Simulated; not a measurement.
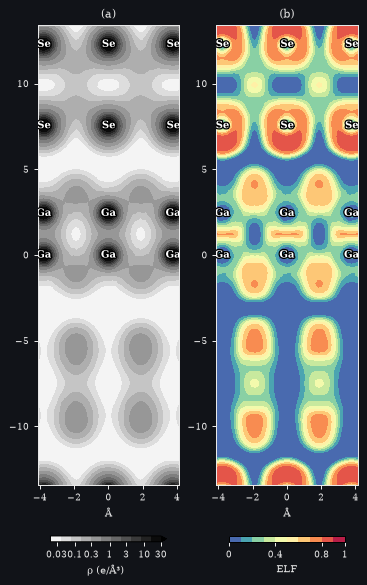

The picture shows: GaSe. (a) valence charge density (pseudo); (b) ELF on the (010) plane of the conventional cell.

Space group R3m; a structure from a database of computed crystals, not necessarily the ambient phase.

Method: DFT PBEsol, plane waves, PAW.

Q: Read the bonding off the picture.

A:
- The section cuts through Ga and Se sites.
- Ga–Ga (2.44 Å): the density is about 0.44 e/Å³ at the midpoint; the ELF peaks at about 0.70 between the atoms.
- Between the atoms the lowest density in this plane is 0.004 e/Å³.
- The ELF also peaks beside Se, away from the bonds: lone-pair regions.

Cost: the run behind this (4 atoms in its input) needed 78 s of wall time on one thread of Arm Neoverse N1. The host was shared, so the time is rough. The program was a development build.
